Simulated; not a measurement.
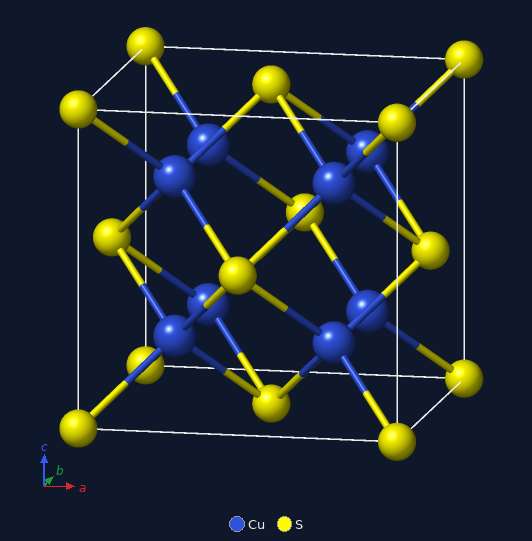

Crystal structure, ball-and-stick style, seen slightly off an axis. The lines enclose the conventional unit cell; boundary atoms appear with their images. Cell: a = 5.577 Å, b = 5.577 Å, c = 5.577 Å, α = 90.00°, β = 90.00°, γ = 90.00°.

Its composition is Cu₂S. Its lattice is face-centred cubic, its space group Fm-3m (No. 225). It belongs to the family called antifluorite. One cell contains 8 Cu, 4 S, 12 atoms in all. Each Cu has four S in a tetrahedral arrangement at about 2.4 Å. S sits among eight Cu in a cubic arrangement at about 2.4 Å. Not all metal-metal contacts are counted. The bonds build a three-dimensional framework.

Provenance: a structure listed in the Materials Project. The structure drawn was relaxed with the program, DFT PBE, scalar-relativistic, plane waves, PAW.

The PBE cell relaxation behind this (3 atoms in its input) took 33 s on one thread of Arm Neoverse V1, with a peak memory of 0.4 GiB. The host was shared, and the program was a development build.
